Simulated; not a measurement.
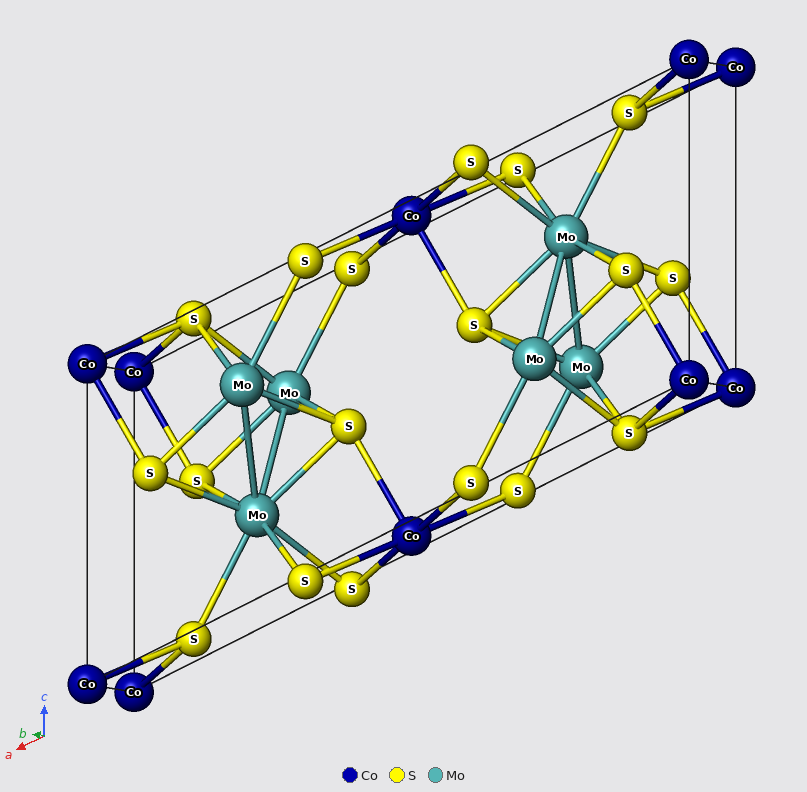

A ball-and-stick rendering, viewed from a general direction. The wireframe shows the conventional unit cell.

Sticks mark Co–S up to 3.00 Å, Mo–Mo up to 2.83 Å, Mo–S up to 3.05 Å (cut-off distances).

Q: Determine the stoichiometry.

A: CoMo$_{2}$S$_{4}$. The cell holds 2 Co, 4 Mo, 8 S, counting shared atoms by their share.

Q: Which of the Bravais lattices applies?

A: Base-centred monoclinic.

Q: Give the space group.

A: C2/m (No. 12), with Co on 2a, S on 4i, S on 4i and Mo on 4i.

The picture shows a structure as deposited in the Crystallography Open Database, scaled to 97.5 % of the listed volume; the geometry isn't optimised. It was the input of a calculation with the program.

At this level of theory the cell isn't at rest (force components up to 0.9 eV/Å), so its distances can differ from those at equilibrium, the more so the softer the solid.

Cost: the run behind this (7 atoms in its input) took 66 s (wall time) on one thread (processor not recorded). The program was a development build.
